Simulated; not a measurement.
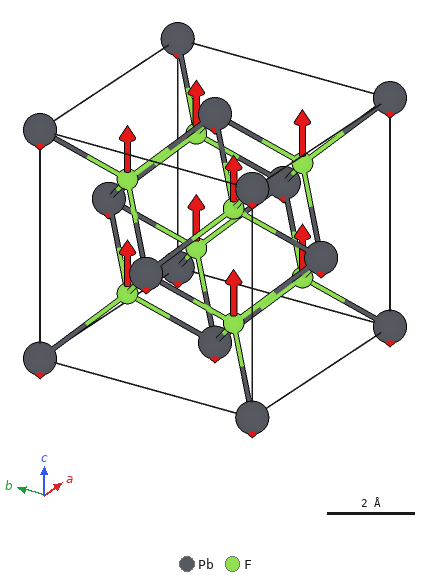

Phonons of solid PbF₂ relaxed at 5 GPa, space group Fm-3m (No. 225), at the zone centre. The optical levels lie at 141 (×3), 271 (×3) cm⁻¹. One mode is drawn. The red arrows give the relative displacements of the atoms. Style: ball-and-stick. Shown: the conventional cell (4 times the calculation's cell), from a free direction. Lengths and directions refer to the drawn axes.

All numbers below come from DFT PBE+D3(BJ), scalar-relativistic, plane waves, PAW. Settings: plane-wave cutoff 420 eV; k-point mesh 8 × 8 × 8; occupations fixed; target pressure 5 GPa; no spin polarisation.

Frequencies are those without the non-analytic (LO–TO) term.

To which level does it belong?

Answer. The level at 141 cm⁻¹. This is the T₁u mode (triply degenerate; one member of the set is drawn), the lowest optical level, infrared-active by symmetry. The F sublattice moves against the Pb sublattice, along c; the kinetic energy is shared as F 85 %, Pb 15 %. Its infrared intensity is 23 (D/Å)²/amu for the set. The value is the transverse one; the longitudinal partner lies at 339 cm⁻¹.

Time and hardware: the PBE+D3(BJ) phonon run behind this took 82 s on one thread of Arm Neoverse N1, with a peak memory of 0.65 GiB. Command: `dft run input.yaml --threads 1 --pin off --max-ram 1228MiB --backend cpu --events-out ev --progress --plain --runs-dir out`. The host was shared, and the program was a development build.
